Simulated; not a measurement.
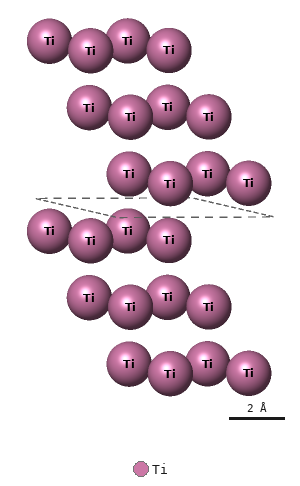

A crystal of Ti (Fm-3m): the crystal is pulled apart rigidly along the normal of the (1 1 1) plane of the conventional cell, at a cut between a plane of Ti below and one of Ti above, 2.34 Å apart. One cut stands in each cell, which starts 14.1 Å high; nothing is relaxed, and the dashed outline marks the cut. The picture shows the perfect crystal around the cut (dashed). The picture is a spheres-only view of the layers on both sides of the cut, seen from the side, nearly along the cut plane.

The calculation used an electronic-structure code, DFT PBEsol, scalar-relativistic, plane waves, PAW. (plane-wave cutoff 420 eV; k-point mesh 19 × 19 × 4; occupations gaussian; smearing width 0.15 eV; no spin polarisation). Energies (free energies at the smearing named) are counted from the cell as listed in its source, which wasn't relaxed.

Input
```yaml
crystal:
  lattice:
    - [2.03, -2.03, 0.0]
    - [2.03, 0.0, -2.03]
    - [8.12, 8.12, 8.12]
  atoms:
    - { symbol: Ti, position: [0.6666666667, 0.6666666667, 0.1666666667] }
    - { symbol: Ti, position: [0.0, 0.0, 0.0] }
    - { symbol: Ti, position: [0.3333333333, 0.3333333333, 0.3333333333] }
    - { symbol: Ti, position: [0.6666666667, 0.6666666667, 0.6666666667] }
    - { symbol: Ti, position: [0.0, 0.0, 0.5] }
    - { symbol: Ti, position: [0.3333333333, 0.3333333333, 0.8333333333] }
basis:
  ecutwfc: 420
kpoints:
  mp_grid: { grid: [19, 19, 4] }
hamiltonian:
  xc: pbesol
scf:
  occupations: { method: gaussian, width: 0.15 }
output:
  forces: true
  stress: true
  eigenvalues: true
  write_density: true
  write_potential: true
  elf: true
  volumetric_format: npy
```

Run as
```bash
dft run input.yaml --threads 2 --pin off --max-ram 5120MiB --backend cpu --events-out ev --progress --plain --runs-dir out
```

### Predict the energy profile (the opening: −0.30, −0.15, 0.00, 0.25, 0.50, 0.75, 1.00, 1.50, 2.00, 3.00, 4.50, 6.00 Å).

| opening (Å) | ΔE per area (J/m²) |
| --- | --- |
| −0.30 | 0.382 |
| −0.15 | 0.077 |
| 0.00 | 0.000 |
| 0.25 | 0.159 |
| 0.50 | 0.547 |
| 0.75 | 1.054 |
| 1.00 | 1.595 |
| 1.50 | 2.563 |
| 2.00 | 3.248 |
| 3.00 | 3.938 |
| 4.50 | 4.205 |
| 6.00 | 4.230 |

At the widest opening, 6.00 Å, the energy has risen by 4.230 J/m², where the curve has levelled off: this is the ideal work of separation, the sum of the two unrelaxed surface energies of a slab 14.1 Å thick. The steepest rise lies between 0.75 Å and 1.00 Å, with a mean traction of about 22 GPa. Pressing the cut together by 0.30 Å costs 0.382 J/m².

Cost: 12 of the runs behind this (PBEsol single point; inputs of 6 atoms) took 17 to 46 s of wall time each (median 22 s), on 2 threads of Arm Neoverse V1 or Intel Xeon Platinum 8259CL (Skylake/Cascade Lake). The hosts were shared, and the program was a development build.
